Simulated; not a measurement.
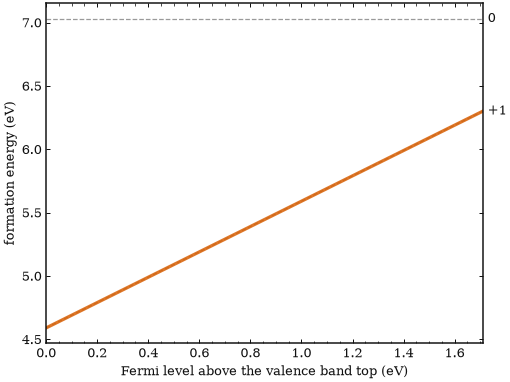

Figure. Formation energy of each charge state against the Fermi level for substitution (removed N, added Te) in GaN. The thick line follows the lowest charge state; the axis spans the host's computed gap.

Of the charges run, +1 is the lowest at every Fermi level in the gap, so no transition level between them lies inside it. Of the charges run, the lowest is +1 at the valence band top, +1 at mid-gap and +1 at the conduction band bottom, 1.71 eV higher. With the Fermi level at mid-gap the formation energy is 5.4 eV against the elements' standard states.

Method: charge states of a point defect in a periodic supercell, each relaxed, energies over the elements' standard states with the Fermi level at the host's valence band top, point-charge and potential alignment terms added, no band filling term, levels over that top; plane waves with PAW datasets; energies extrapolated to zero smearing. Level: PBE, allowed.

```tsv
setting	value
host atoms in supercell	16
wave cutoff	420 eV
k mesh	3×3×3
occupations	Gaussian
smearing width	0.01 eV
k shift	(0, 0, 0) (mesh steps)
start displacement	0.06 Å
defect kind	substitution
removed element	N
added element	Te
defect place	(0.6667, 0.3333, 0.8759) (fraction of the host cell vector)
host gap	1.71 eV
static dielectric xx yy zz	(10.49, 10.49, 11.69)
```

The given structure:
```
CELL_PARAMETERS angstrom
3.21840 0.00000 0.00000
-1.60920 2.78720 0.00000
0.00000 0.00000 5.24320
ATOMIC_POSITIONS crystal
Ga 0.66667 0.33333 0.49910
Ga 0.33333 0.66667 0.99910
N 0.66667 0.33333 0.87590
N 0.33333 0.66667 0.37590
```

Caveats: charged cell in a neutralising background; coarse k mesh; fractional moment from partly filled bands; narrow smearing for a metal; odd k mesh can miss points on the zone edge; potential alignment in doubt; random start near the defect, other minima possible; small supercell; starting moments lost.

One of the inputs:
```
crystal:
  lattice:
    - [0.0, 0.0, 5.2431684049]
    - [3.2183708151, 5.5743817694, 0.0]
    - [-6.4367416303, 0.0, 0.0]
  atoms:
    - { symbol: Ga, position: [0.3802053906, 0.163564107, 0.3358297233] }
    - { symbol: Ga, position: [0.5077217955, 0.1610759928, 0.8315967788] }
    - { symbol: Ga, position: [0.5077005453, 0.6691216199, 0.3396412815] }
    - { symbol: Ga, position: [0.5077004684, 0.6691398182, 0.8316034137] }
    - { symbol: Ga, position: [1.0229163317, 0.3693056123, 0.7474121883] }
    - { symbol: Ga, position: [1.0223397695, 0.3683503731, 0.1260654294] }
    - { symbol: Ga, position: [1.0058389996, 0.8331249293, 0.6676085809] }
    - { symbol: Ga, position: [1.0253321162, 0.7618981793, 0.133513221] }
    - { symbol: Te, position: [0.8515235732, 0.1683774514, 0.3333335826] }
    - { symbol: "N", position: [0.8706198406, 0.151227962, 0.8266554677] }
    - { symbol: "N", position: [0.8706113213, 0.6740508946, 0.349473407] }
    - { symbol: "N", position: [0.870608554, 0.6740961379, 0.8267071973] }
    - { symbol: "N", position: [0.3830343613, 0.3398869166, 0.6811646015] }
    - { symbol: "N", position: [0.3830290088, 0.3398656861, 0.1608354741] }
    - { symbol: "N", position: [0.3756493507, 0.8331107189, 0.6676104073] }
    - { symbol: "N", position: [0.3829694611, 0.8195498209, 0.1608335361] }
  host:
    lattice:
      - [3.2183708151, 0.0, 0.0]
      - [-1.6091854076, 2.7871908847, 0.0]
      - [0.0, 0.0, 5.2431684049]
    atoms:
      - { symbol: Ga, position: [0.6666666667, 0.3333333333, 0.4991348624] }
      - { symbol: Ga, position: [0.3333333333, 0.6666666667, 0.9991348624] }
      - { symbol: "N", position: [0.6666666667, 0.3333333333, 0.8758651376] }
      - { symbol: "N", position: [0.3333333333, 0.6666666667, 0.3758651376] }
total_charge: 1
basis:
  ecutwfc: 420
  xc_grid: 2
kpoints:
  mp_grid: { grid: [3, 3, 3], shift: [0.0, 0.0, 0.0] }
hamiltonian:
  xc: pbe
scf:
  occupations: { method: gaussian, width: 0.01 }
output:
  forces: true
  stress: false
  eigenvalues: true
  charged_corrections:
    defect_position: [0.87586514, 0.16666667, 0.33333333]
    epsilon: [[10.4941, 0.0, 0.0], [0.0, 10.4941, 0.0], [0.0, 0.0, 11.6913]]
  write_density: true
  write_potential: true
  elf: true
  volumetric_format: npy
relax:
  adjacent_minimum: "off"
  f_tol: 0.025
  max_steps: 45
```

Launched with:
```bash
dft run input.yaml --threads 4 --pin off --max-ram 8192MiB --backend cpu --events-out ev --progress --plain --runs-dir out
```

Wall times with 16 atoms in the input: PBE single point, 7.7 s; PBE relaxation (2 runs), 2.8 to 7.8 min each. They ran on 4 threads of AMD EPYC (Zen 3). Each time covers all that its run computed. The machines were shared, and the program was a development build.
